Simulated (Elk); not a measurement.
# Sn2Pt: density-of-states calculation

Sn2Pt (Fm-3m, 3 atoms in the cell), computed with DFT, PBEsol, all-electron APW+lo, core hole, Dirac cores, scalar-relativistic bands, no spin polarisation (Elk 11.2.3 (patched build)).

The structure derives from an entry of the Crystallography Open Database. It belongs to a series of runs on one base structure; here: hole of 1 electron in 2p3/2 of atom 3 (Pt).

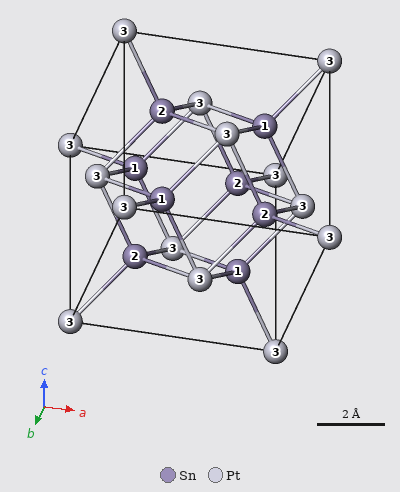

**Figure 1.** The structure (ball-and-stick view of the cell 4 times as large as that of the calculation, set on its symmetry axes, seen at an oblique angle; atoms are numbered from 1 in the order of the input). Near neighbours in the crystal (not all of them lie inside the picture): Sn has 4 Pt at 2.78 Å; Pt has 8 Sn at 2.78 Å.

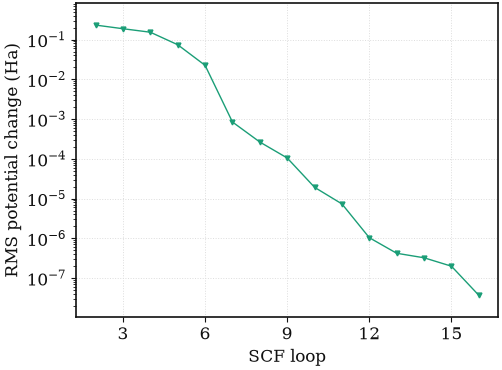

**Figure 2.** Convergence of the self-consistent field: RMS potential change against the SCF loop. The residual falls at every step.

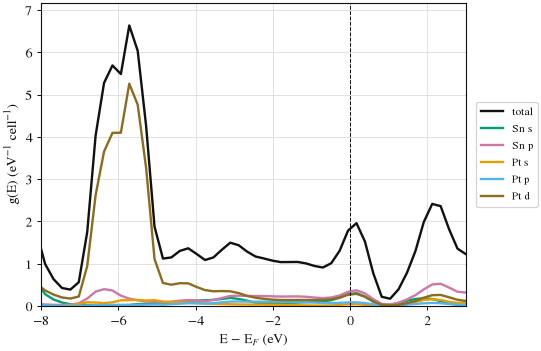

**Figure 3.** Density of states (resolved by atom and angular momentum inside the muffin-tin spheres), with energies from the Fermi level.

The input and output of the run follow.

Input (elk.in):
```
tasks
  0
  10

xctype
  22

rgkmax
  7.0

gmaxvr
  12.0

lmaxapw
  8

lmaxo
  6

lmaxi
  3

nrmtscf
  1.5

nempty
  10

epspot
  1e-06

epsengy
  1e-05

maxscl
  120

lradstp
  4

swidth
  0.003

sppath
  './'

avec
  0.00000000000 6.07074517536 6.07074517536
  6.07074517536 0.00000000000 6.07074517536
  6.07074517536 6.07074517536 0.00000000000

atoms
  2
  'Sn.in'
  2
  0.250000000000 0.250000000000 0.250000000000   0.000 0.000 0.000
  0.750000000000 0.750000000000 0.750000000000   0.000 0.000 0.000
  'Pt_h1.in'
  1
  0.000000000000 0.000000000000 0.000000000000   0.000 0.000 0.000

ngridk
  7 7 7

wplot
  150 100 1
  -0.45 0.75
```

Launch command:
```bash
OMP_NUM_THREADS=1 elk
```

Standard output:
```
┌─────────────────────────────────┐
│ Elk code version 11.2.3 started │
└─────────────────────────────────┘

Info(readinput): the functional depends on the density's gradient
 twice the muffin-tin radial points are taken where nrmtscf is not given

┌──────────────────┐
│ Current task : 0 │
└──────────────────┘

Warning(gndstate): core states of species 1 leak from the muffin-tin :   0.2212058347E-03

Warning(gndstate): core states of species 2 leak from the muffin-tin :   0.3705735026E-03

┌───────────────────┐
│ Current task : 10 │
└───────────────────┘

Info(writedos):
 Total density of states written to TDOS.OUT

 Partial density of states written to PDOS_Sss_Aaaaa.OUT
 for all species and atoms

 Spin-quantisation axis :    0.000000000       0.000000000       1.000000000

 Eigenvalues of a random matrix symmetrised with the site
 symmetries in the Yₗₘ basis written to ELMIREP.OUT for all
 species and atoms. Degenerate eigenvalues correspond to
 irreducible representations of each site symmetry group

 Interstitial density of states written to IDOS.OUT

 Fermi energy is at zero in plots

 DOS units are states/Hartree/unit cell

┌──────────────────┐
│ Elk code stopped │
└──────────────────┘
```

INFO.OUT (set-up, first and last loops):
```
┌─────────────────────────┐
│ Elk code version 11.2.3 │
└─────────────────────────┘

All units are atomic (Hartree, Bohr, etc.)

┌─────────────────────────────────────────────────┐
│ Ground-state run starting from atomic densities │
└─────────────────────────────────────────────────┘

Lattice vectors :
   0.000000000       6.070745175       6.070745175
   6.070745175       0.000000000       6.070745175
   6.070745175       6.070745175       0.000000000

Reciprocal lattice vectors :
 -0.5174970391      0.5174970391      0.5174970391
  0.5174970391     -0.5174970391      0.5174970391
  0.5174970391      0.5174970391     -0.5174970391

Unit cell volume      :    447.4618417
Brillouin zone volume :   0.5543494223

Muffin-tin inner radius fraction :   0.1000000000E-01

Nuclei treated as point charges

Species : 1 (Sn)
 parameters loaded from : Sn.in
 name : tin
 nuclear charge    :   -50.00000000
 electronic charge :    50.00000000
 atomic mass :    216395.0922
 muffin-tin radius :    2.400000000
 number of radial points in muffin-tin :    897
 inner part over the whole radius :   0.9334034672E-02
 number on inner part of muffin-tin    :    641
 approximate nuclear radius :   0.8828114845E-04
 number of mesh points to nuclear radius :    338
 atomic positions (lattice), magnetic fields (Cartesian) :
  1 :   0.25000000  0.25000000  0.25000000    0.00000000  0.00000000  0.00000000
  2 :  -0.25000000 -0.25000000 -0.25000000    0.00000000  0.00000000  0.00000000

Species : 2 (Pt_h1)
 parameters loaded from : Pt_h1.in
 name : platinum
 nuclear charge    :   -78.00000000
 electronic charge :    78.00000000
 atomic mass :    355605.4401
 muffin-tin radius :    2.580000000
 number of radial points in muffin-tin :   1049
 inner part over the whole radius :   0.9655482182E-02
 number on inner part of muffin-tin    :    757
 approximate nuclear radius :   0.1029052813E-03
 number of mesh points to nuclear radius :    412
 atomic positions (lattice), magnetic fields (Cartesian) :
  1 :   0.00000000  0.00000000  0.00000000    0.00000000  0.00000000  0.00000000

Total number of atoms per unit cell :    3
Total muffin-tin volume :    187.7479104
 ratio of muffin-tin to unit cell volume :   0.4195841811

Spin treatment :
 spin-unpolarised

Number of Bravais lattice symmetries :   48
Number of crystal symmetries         :   48
Crystal has inversion symmetry
Real symmetric eigensolver will be used

k-point grid :      7     7     7
k-point offset :    0.000000000       0.000000000       0.000000000
k-point set is reduced with full crystal symmetry group
Total number of k-points :       20

Muffin-tin radius times maximum |G+k| :    7.000000000
 using average radius
Maximum |G+k| for APW functions       :    2.845528455
Maximum (1/2)|G+k|²                   :    4.048516095
Maximum |G| for potential and density :    12.00000000
Constant for pseudocharge density :    8
 order of it for each species :   15  15
 order of it for pair densities of each species (exact exchange by exxq0 0: 15) :    9  11
Radial integration step length :    4

G-vector grid sizes :     35    35    35
Number of G-vectors :    13107

Maximum angular momentum used for
 APW functions            :    8
 outer part of muffin-tin :    6
 inner part of muffin-tin :    3

Total nuclear charge    :   -178.0000000
Total core charge       :    107.0000000
Total valence charge    :    71.00000000
Total excess charge     :    0.000000000
Total electronic charge :    178.0000000

Effective Wigner radius, rₛ :   0.8434949071

Number of empty states         :     30
Total number of valence states :     66
Total number of core states    :    108

Third-order local-orbitals added for an l without core states : T
Total number of local-orbitals :     72

Exchange-correlation functional :     22     0     0
 PBEsol, Phys. Rev. Lett. 100, 136406 (2008)
 gradient requirement :    1
 generalised gradient approximation (GGA)

Smearing type :    3
 Fermi-Dirac
Smearing width :   0.3000000000E-02
Effective electronic temperature (K) :    947.3250744

Mixing type :    3
 Broyden mixing, J. Phys. A: Math. Gen. 17, L317 (1984)

Kohn-Sham potential initialised from atomic data

┌──────────────────────────────┐
│ Self-consistent loop started │
└──────────────────────────────┘

┌─────────────────┐
│ Loop number : 1 │
└─────────────────┘

Energies :
 Fermi                       :     0.20474466641712
 sum of occupied eigenvalues :     -18539.020275637
 electron kinetic            :      33664.861594357
 core electron kinetic       :      32313.159467148
 Coulomb                     :     -63367.319402328
 Coulomb potential           :     -51339.928448564
 nuclear-nuclear             :     -2832.3325558431
 electron-nuclear            :     -69793.155626829
 Hartree                     :      9258.1687803434
 Madelung                    :     -37697.355178046
 xc potential                :     -863.95342143011
 exchange                    :     -656.33927703952
 correlation                 :     -11.490375764433
 electron entropic           :    -0.85639537622182E-03
 total energy                :     -30370.288317170

Charges :
 core                        :    107.0000000
 valence                     :    71.00000000
 interstitial                :    6.043784801
 muffin-tins (core leakage)
  species : 1 (Sn)
   atom 1                    :    47.76394457     (  0.2279773925E-03)
   atom 2                    :    47.76394457     (  0.2279773925E-03)
  species : 2 (Pt_h1)
   atom 1                    :    76.42832606     (  0.4149554391E-03)
 total in muffin-tins        :    171.9562152
 total calculated charge     :    177.9986843
 total charge                :    178.0000000
 error                       :   0.1315689465E-02

┌─────────────────┐
│ Loop number : 2 │
└─────────────────┘

Energies :
 Fermi                       :     0.20548681800875
 sum of occupied eigenvalues :     -18539.145249017
 electron kinetic            :      33664.745075849
 core electron kinetic       :      32313.039689760
 Coulomb                     :     -63367.722005533
 Coulomb potential           :     -51339.402490035
 nuclear-nuclear             :     -2832.3325558431
 electron-nuclear            :     -69794.501994547
 Hartree                     :      9259.1125448569
 Madelung                    :     -37698.020760516
 xc potential                :     -864.48783483191
 exchange                    :     -656.36104846173
 correlation                 :     -11.490609809042
 electron entropic           :    -0.85069722830286E-03
 total energy                :     -30370.829438651

Charges :
 core                        :    107.0000000
 valence                     :    71.00000000
 interstitial                :    6.032045898
 muffin-tins (core leakage)
  species : 1 (Sn)
   atom 1                    :    47.76052736     (  0.2279082691E-03)
   atom 2                    :    47.76052736     (  0.2279082691E-03)
  species : 2 (Pt_h1)
   atom 1                    :    76.44689938     (  0.4135688884E-03)
 total in muffin-tins        :    171.9679541
 total calculated charge     :    177.9986871
 total charge                :    178.0000000
 error                       :   0.1312876465E-02

RMS change in Kohn-Sham potential (target) :   0.2312471592     (  0.1000000000E-05)
Absolute change in total energy (target)   :   0.5411214811     (  0.1000000000E-04)

[... loops left out ...]

┌──────────────────┐
│ Loop number : 16 │
└──────────────────┘

Energies :
 Fermi                       :     0.31548109179606
 sum of occupied eigenvalues :     -18527.332578039
 electron kinetic            :      33677.290422118
 core electron kinetic       :      32314.529031628
 Coulomb                     :     -63378.529714674
 Coulomb potential           :     -51324.958703780
 nuclear-nuclear             :     -2832.3325558431
 electron-nuclear            :     -69830.943203268
 Hartree                     :      9284.7460444374
 Madelung                    :     -37716.050362784
 xc potential                :     -879.66429637661
 exchange                    :     -656.98058505266
 correlation                 :     -11.497534561883
 electron entropic           :    -0.82867103359918E-03
 total energy                :     -30369.718240842

Charges :
 core                        :    107.0000000
 valence                     :    71.00000000
 interstitial                :    5.722164108
 muffin-tins (core leakage)
  species : 1 (Sn)
   atom 1                    :    47.69923774     (  0.2212058402E-03)
   atom 2                    :    47.69923774     (  0.2212058402E-03)
  species : 2 (Pt_h1)
   atom 1                    :    76.87936041     (  0.3705734680E-03)
 total in muffin-tins        :    172.2778359
 total calculated charge     :    177.9988012
 total charge                :    178.0000000
 error                       :   0.1198834366E-02

RMS change in Kohn-Sham potential (target) :   0.3698231124E-07 (  0.1000000000E-05)
Absolute change in total energy (target)   :   0.1855009032E-05 (  0.1000000000E-04)

Convergence targets achieved

┌──────────────────┐
│ Loop number : 17 │
└──────────────────┘

Energies :
 Fermi                       :     0.31548109810714
 sum of occupied eigenvalues :     -18527.332577983
 electron kinetic            :      33677.290422866
 core electron kinetic       :      32314.529031678
 Coulomb                     :     -63378.529714509
 Coulomb potential           :     -51324.958704599
 nuclear-nuclear             :     -2832.3325558431
 electron-nuclear            :     -69830.943202502
 Hartree                     :      9284.7460438365
 Madelung                    :     -37716.050362209
 xc potential                :     -879.66429624990
 exchange                    :     -656.98058504245
 correlation                 :     -11.497534560604
 electron entropic           :    -0.82867066999349E-03
 total energy                :     -30369.718239917

Charges :
 core                        :    107.0000000
 valence                     :    71.00000000
 interstitial                :    5.722164043
 muffin-tins (core leakage)
  species : 1 (Sn)
   atom 1                    :    47.69923768     (  0.2212058347E-03)
   atom 2                    :    47.69923768     (  0.2212058347E-03)
  species : 2 (Pt_h1)
   atom 1                    :    76.87936059     (  0.3705735026E-03)
 total in muffin-tins        :    172.2778360
 total calculated charge     :    177.9988012
 total charge                :    178.0000000
 error                       :   0.1198834240E-02

┌──────────────────────────────┐
│ Self-consistent loop stopped │
└──────────────────────────────┘

Warning : core states of species 1 leak from the muffin-tin :   0.2212058347E-03

Warning : core states of species 2 leak from the muffin-tin :   0.3705735026E-03

Wrote STATE.OUT
```

File LINENGY.OUT:
```
Species : 1 (Sn), atom : 1
 APW functions :
  l = 0, energy derivative = 0 :   0.1500000000
  l = 1, energy derivative = 0 :   0.1500000000
  l = 2, energy derivative = 0 :   0.1500000000
  l = 3, energy derivative = 0 :   0.1500000000
  l = 4, energy derivative = 0 :   0.1500000000
  l = 5, energy derivative = 0 :   0.1500000000
  l = 6, energy derivative = 0 :   0.1500000000
  l = 7, energy derivative = 0 :   0.1500000000
  l = 8, energy derivative = 0 :   0.1500000000
 local-orbital functions :
  l.o. = 1, l = 0, energy derivative = 0 :   0.1500000000
  l.o. = 1, l = 0, energy derivative = 1 :   0.1500000000
  l.o. = 2, l = 1, energy derivative = 0 :   0.1500000000
  l.o. = 2, l = 1, energy derivative = 1 :   0.1500000000
  l.o. = 3, l = 2, energy derivative = 0 :   0.1500000000
  l.o. = 3, l = 2, energy derivative = 1 :   0.1500000000
  l.o. = 4, l = 1, energy derivative = 0 :   0.1500000000
  l.o. = 4, l = 1, energy derivative = 0 :   -2.817693080
  l.o. = 5, l = 2, energy derivative = 0 :   0.1500000000
  l.o. = 5, l = 2, energy derivative = 0 :  -0.4733795735

Species : 1 (Sn), atom : 2
 APW functions :
  l = 0, energy derivative = 0 :   0.1500000000
  l = 1, energy derivative = 0 :   0.1500000000
  l = 2, energy derivative = 0 :   0.1500000000
  l = 3, energy derivative = 0 :   0.1500000000
  l = 4, energy derivative = 0 :   0.1500000000
  l = 5, energy derivative = 0 :   0.1500000000
  l = 6, energy derivative = 0 :   0.1500000000
  l = 7, energy derivative = 0 :   0.1500000000
  l = 8, energy derivative = 0 :   0.1500000000
 local-orbital functions :
  l.o. = 1, l = 0, energy derivative = 0 :   0.1500000000
  l.o. = 1, l = 0, energy derivative = 1 :   0.1500000000
  l.o. = 2, l = 1, energy derivative = 0 :   0.1500000000
  l.o. = 2, l = 1, energy derivative = 1 :   0.1500000000
  l.o. = 3, l = 2, energy derivative = 0 :   0.1500000000
  l.o. = 3, l = 2, energy derivative = 1 :   0.1500000000
  l.o. = 4, l = 1, energy derivative = 0 :   0.1500000000
  l.o. = 4, l = 1, energy derivative = 0 :   -2.817693080
  l.o. = 5, l = 2, energy derivative = 0 :   0.1500000000
  l.o. = 5, l = 2, energy derivative = 0 :  -0.4733795735

Species : 2 (Pt_h1), atom : 1
 APW functions :
  l = 0, energy derivative = 0 :   0.1500000000
  l = 1, energy derivative = 0 :   0.1500000000
  l = 2, energy derivative = 0 :   0.1500000000
  l = 3, energy derivative = 0 :   0.1500000000
  l = 4, energy derivative = 0 :   0.1500000000
  l = 5, energy derivative = 0 :   0.1500000000
  l = 6, energy derivative = 0 :   0.1500000000
  l = 7, energy derivative = 0 :   0.1500000000
  l = 8, energy derivative = 0 :   0.1500000000
 local-orbital functions :
  l.o. = 1, l = 0, energy derivative = 0 :   0.1500000000
  l.o. = 1, l = 0, energy derivative = 1 :   0.1500000000
  l.o. = 2, l = 1, energy derivative = 0 :   0.1500000000
  l.o. = 2, l = 1, energy derivative = 1 :   0.1500000000
  l.o. = 3, l = 2, energy derivative = 0 :   0.1500000000
  l.o. = 3, l = 2, energy derivative = 1 :   0.1500000000
  l.o. = 4, l = 3, energy derivative = 0 :   0.1500000000
  l.o. = 4, l = 3, energy derivative = 1 :   0.1500000000
  l.o. = 5, l = 3, energy derivative = 0 :   0.1500000000
  l.o. = 5, l = 3, energy derivative = 0 :   -2.678729750
  l.o. = 6, l = 1, energy derivative = 0 :   0.1500000000
  l.o. = 6, l = 1, energy derivative = 0 :   -1.799923742
  l.o. = 7, l = 2, energy derivative = 0 :   0.1500000000
  l.o. = 7, l = 2, energy derivative = 0 :   0.1548842621
  l.o. = 8, l = 3, energy derivative = 0 :   0.1500000000
  l.o. = 8, l = 3, energy derivative = 1 :   0.1500000000
  l.o. = 8, l = 3, energy derivative = 2 :   0.1500000000
```

Summary:

- outcome: converged
- space group (tolerance 0.01 Å): Fm-3m (225)
- total energy: −30369.718240 hartree
- Fermi energy: 0.315481 hartree
- hardware: 1 thread of Arm Neoverse V2, 24 GiB of memory available, shared host
- wall time: 26 s
- peak memory: 0.07 GiB

The program warns: core states of species 1 leak from the muffin-tin; core states of species 2 leak from the muffin-tin. Spin–orbit coupling is left out, which matters for Pt.
